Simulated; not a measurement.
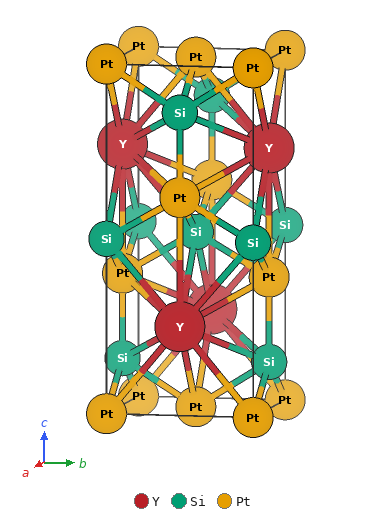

Ball-and-stick representation of a periodic structure, projected slightly off an axis. The lines enclose the conventional unit cell; boundary atoms appear with their images. Cell: a = 4.20 Å, b = 4.20 Å, c = 9.86 Å, α = 90.00°, β = 90.00°, γ = 90.00°.

Starting structure: a structure listed in the Materials Project. Earlier steps of the study may have refined or changed the cell and positions. It was the input of a calculation with the program.

Question: Notes on the structure:

Answer: It has the composition YSi2Pt2. Symmetry: P4/nmm (No. 129), primitive tetragonal lattice. One cell contains 2 Y, 4 Si, 4 Pt, 10 atoms in all.

The numbers come from DFT PBEsol, scalar-relativistic, plane waves, PAW, using a 420 eV plane-wave basis, k-grid 8×8×4, Gaussian smearing of 0.1 eV, no spin polarisation.

Question: Does it come out as a metal, or with a gap?

Answer: A metal: bands cross the Fermi level.

Question: Predict the Bader charges.

Answer: Y +1.71 e; Si +0.79 to +0.93 e; Pt -2.16 to -1.26 e.

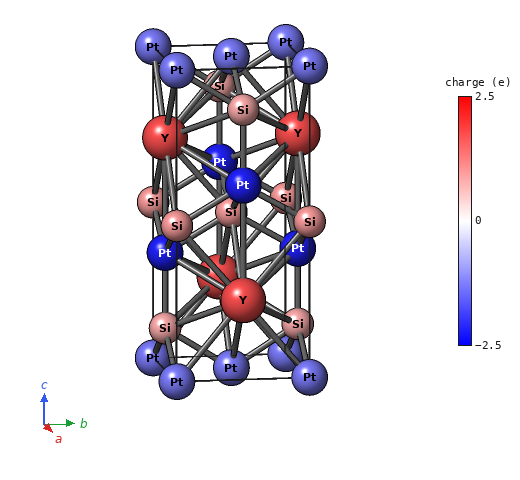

The atoms coloured by those charges. The run's cell of 10 atoms is drawn.

Question: Is the structure relaxed at this level of theory?

Answer: No. The largest force is 0.08 eV/Å, on Si. The pressure is -5.0 GPa, so the cell would contract.

Timing: the PBEsol single point behind this (10 atoms in its input) took 2.7 min of wall time on 2 threads of Intel Xeon Platinum 8259CL (Skylake/Cascade Lake). Command: `dft run input.yaml --threads 2 --pin off --max-ram 5120MiB --backend cpu --events-out ev --progress --plain --runs-dir out`. The host was shared with other jobs. The program was a development build.
